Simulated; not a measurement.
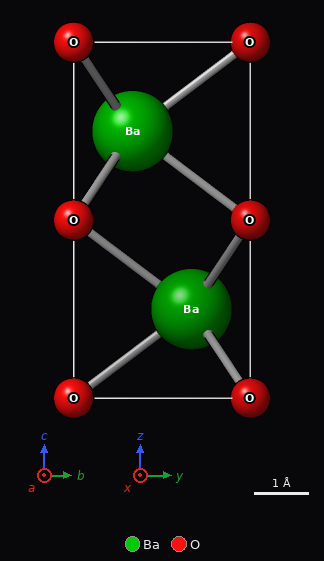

A scan of a crystal of BaO (P6_3/mmc): the ratio of the cell's length along z to its lengths across, counted as 1 for the reference, is changed at fixed volume (a c/a path), with the atoms kept at their fractional coordinates. x, y and z are the Cartesian axes of the input. The picture shows the reference cell. The picture is a ball-and-stick view of the cell of the calculation, seen along the a axis.

Level of theory: DFT LDA, scalar-relativistic, plane waves, PAW. (plane-wave cutoff 420 eV; k-point mesh 9 × 9 × 6; occupations gaussian; smearing width 0.05 eV; no spin polarisation). Energies (free energies at the smearing named) are counted from the cell as listed in its source, which wasn't relaxed.

```
Ba O
1.0
     3.81863    0.00000    0.00000
    -1.90932    3.30703    0.00000
     0.00000    0.00000    6.65420
Ba O
2 2
Direct
  0.33333 0.66667 0.25000
  0.66667 0.33333 0.75000
  0.00000 0.00000 0.50000
  0.00000 0.00000 0.00000
```

Give the energy at each point (the relative ratio: 0.80, 0.85, 0.92, 0.96, 1.00, 1.05, 1.10, 1.20, 1.30).

| axial ratio over its reference value | E − E(ref) (meV/atom) |
| --- | --- |
| 0.80 | 241 |
| 0.85 | 129 |
| 0.92 | 33 |
| 0.96 | 7 |
| 1.00 | 0 |
| 1.05 | 15 |
| 1.10 | 56 |
| 1.20 | 208 |
| 1.30 | 448 |

The lowest computed point lies at the relative ratio 1.00 (0 meV/atom). The unrelaxed reference is under a pressure of −6.2 GPa. The distortion keeps the space group P6_3/mmc. At the relative ratio 1.30 the cell of the drawing goes a 3.819 → 3.499 Å, b 3.819 → 3.499 Å, c 6.654 → 7.926 Å.

The computed profile:

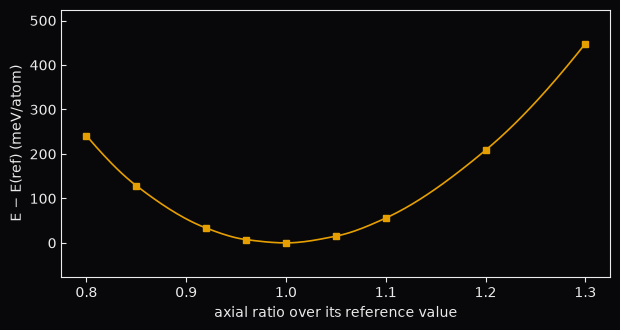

Cost: 9 of the runs behind this (LDA single point; inputs of 4 atoms) took 8.3 to 12 s of wall time each (median 9 s), on one thread of Arm Neoverse N1. Launch command: `dft run input.yaml --threads 1 --pin off --max-ram 1228MiB --backend cpu --events-out ev --progress --plain --runs-dir out`. The hosts were shared, so the times are rough. The program was a development build.
